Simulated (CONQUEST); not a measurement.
# Energy of KI along an even scaling of the cell

System: KI (Fm-3m, 4 atoms in the cell).
Method: Kohn-Sham DFT of a periodic cell, PBEsol, PseudoDojo NC PBEsol, no spin polarisation (CONQUEST 1.3).

The 7 runs differ only in the geometry, by an even scaling of the cell at fixed fractional positions. The structure derives from an entry of the Crystallography Open Database.

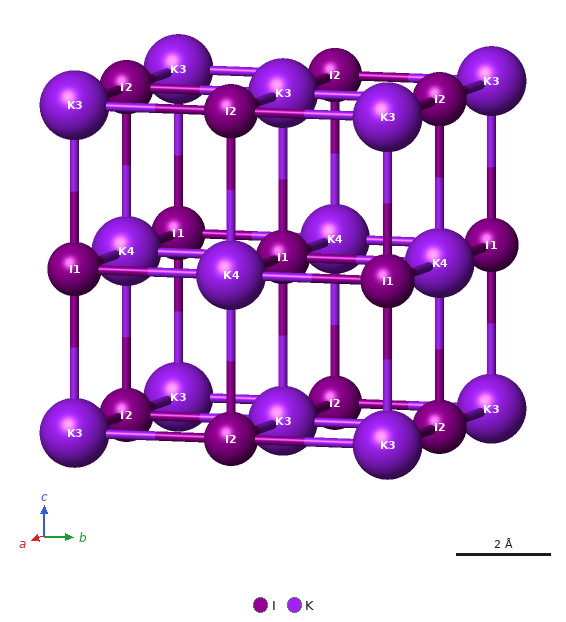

Figure 1. The structure of run 4 (ball-and-stick view of the cell 2 times as large as that of the calculation, set on its symmetry axes, seen slightly off an axis; atoms are numbered from 1 in the order of the input). An atom can appear more than once, as a periodic image.

### Input of run 4
```
IO.Title KI
IO.Coordinates coords.dat
IO.FractionalAtomicCoords T
IO.Iprint 2
IO.Iprint_init 1
General.NumberOfSpecies 2
General.PseudopotentialType hamann
AtomMove.TypeOfRun static
AtomMove.FullStress T
Grid.PointsAlongX 48
Grid.PointsAlongY 48
Grid.PointsAlongZ 72
DM.SolutionMethod diagon
Diag.MPMesh T
Diag.GammaCentred T
Diag.MPMeshX 6
Diag.MPMeshY 6
Diag.MPMeshZ 4
Diag.kT 0.00183747
minE.SCTolerance 1e-6
SC.MaxIters 100
IO.AtomChargeOutput T
%block ChemicalSpeciesLabel
1 126.900 I
2 39.100 K
%endblock
```

Command:
```bash
OMP_NUM_THREADS=1 Conquest
```

Lattice vectors (Å) and fractional positions of run 4:
```
   4.996098    0.000000    0.000000
   0.000000    4.996098    0.000000
   0.000000    0.000000    7.065550
I   0.000000  0.000000  0.500000
I   0.500000  0.500000  0.000000
K   0.000000  0.000000  0.000000
K   0.500000  0.500000  0.500000
```

Run 2 has the same physical settings and fractional positions; its lattice vectors (Å) are:
```
   4.928575    0.000000    0.000000
   0.000000    4.928575    0.000000
   0.000000    0.000000    6.970058
```

### Results, with one run withheld

| run | volume per atom (Å³) | free energy per atom, from the lowest run given (meV) | pressure (GPa) | gap on the mesh (eV) |
| --- | --- | --- | --- | --- |
| 1 | 41.445 | 2.30 | 0.45 | 4.08 |
| 2 | 42.327 | ? | ? | ? |
| 3 | 43.209 | 0.00 | −0.16 | 3.96 |
| 4 | 44.091 | 1.55 | −0.40 | 3.91 |
| 5 | 44.973 | 4.14 | −0.54 | 3.86 |
| 6 | 45.854 | 7.52 | −0.72 | 3.81 |
| 7 | 46.736 | 12.08 | −0.88 | 3.77 |

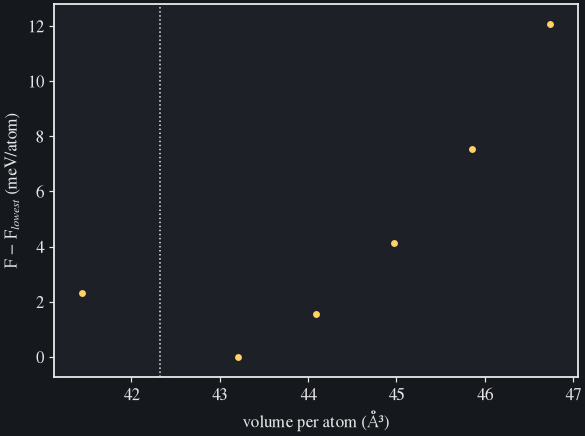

Figure 2. Free energy per atom of the runs given; the dotted line marks run 2.

Fit the runs given and predict run 2.

A cubic polynomial in V^(−2/3) (the Birch–Murnaghan form), fitted to the 6 runs given, misses them by at most 0.14 meV per atom. With x = V^(−2/3) − 0.07984 Å⁻², it reads F = 2.0468 − 2225.7 x + 5.5366e+05 x² + 1.9819e+07 x³ (meV per atom). At run 2 it gives 0.25 meV per atom, and the run itself gives 0.35. The slope of the fit gives a pressure −dF/dV of 0.19 GPa there, and the run prints 0.24 GPa. The two needn't agree exactly: the fit is approximate, and the printed stress carries an error of its own. The fit has its minimum at 42.845 Å³ per atom, where V d²F/dV² gives 14.7 GPa: the bulk modulus at this level, since symmetry fixes the shape and the positions. The gap on the mesh goes, without turning, from 4.08 eV in run 1 to 3.77 eV in run 7; run 2 has 4.02 eV. These are gaps of this functional on this mesh, which can miss the band edges; they aren't the measured gap.

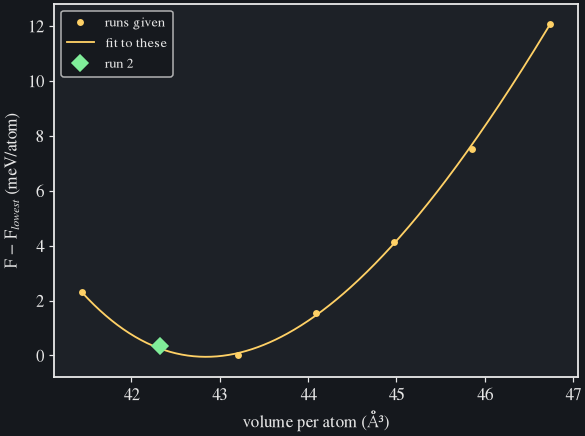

Figure 3. The fit and the withheld run.

### Some lines of the output (run 2)
```
[...]
      Using Fermi-Dirac smearing
          DFT Total Energy                 :       -86.089661080104179 Ha
          DFT Total Energy                 :       -86.092523112902143 Ha
          DFT Total Energy                 :       -86.092605527400963 Ha
          DFT Total Energy                 :       -86.092613693117485 Ha
          DFT Total Energy                 :       -86.092614045193571 Ha
      |* DFT total energy        =       -86.092614045193571 Ha
    force: Average pressure:      0.24173056 GPa
```

Notes: With a small basis of atomic orbitals these values can differ much from converged plane-wave results.

Timing: 7 timed runs behind this (PBEsol equation of state) took 69 s to 1.9 min of wall time each (median 81 s), on one thread of Intel Xeon Platinum 8375C (Ice Lake). The hosts were shared, so the times are rough.
